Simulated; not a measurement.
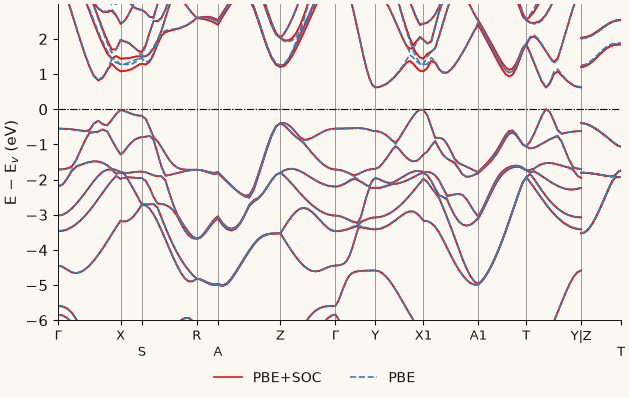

Band structures of SnS, space group Cmcm (No. 63), 4 atoms in the primitive cell (a = 6.10 Å, b = 6.10 Å, c = 4.18 Å, α = 90.00°, β = 90.00°, γ = 140.27°), by two methods on the same cell. Each is counted from its own valence-band top.

> What changes from one method to the other?

The gap hardly changes: PBE+SOC gives a gap of 0.62 eV along the path and PBE gives a gap of 0.63 eV along the path.

Settings. PBE+SOC: built-in PAW, spin-orbit coupling, no magnetisation, 7×7×7 k mesh, 420 eV cutoff, Fermi-Dirac smearing of 0.05 eV. PBE: built-in PAW, no spin polarisation, no spin-orbit coupling, 7×7×7 k mesh, 420 eV cutoff, Fermi-Dirac smearing of 0.05 eV.

In reduced coordinates of the cell that was run, X is (0.283, 0.283, 0), S is (0, 0.5, 0), R is (0, 0.5, 0.5), A is (0.283, 0.283, 0.5), Z is (0, 0, 0.5), Y is (−0.5, 0.5, 0), X1 is (−0.283, 0.717, 0), A1 is (−0.283, 0.717, 0.5) and T is (−0.5, 0.5, 0.5). The cell was measured hot, at 905 K. LDA, GGA and most meta-GGA functionals understate gaps. Measurements of this composition are mostly on another form, of space group No. 62.

Wall times with 4 atoms in the input: PBE band structure, 10 s on 2 threads of Intel Xeon at 2.7 GHz; PBE band structure with spin-orbit coupling, 2.2 min on 2 threads of Arm Neoverse V1. The times give a sense of scale, and aren't a controlled comparison. The hosts were shared, so the times are rough. The program was a development build.
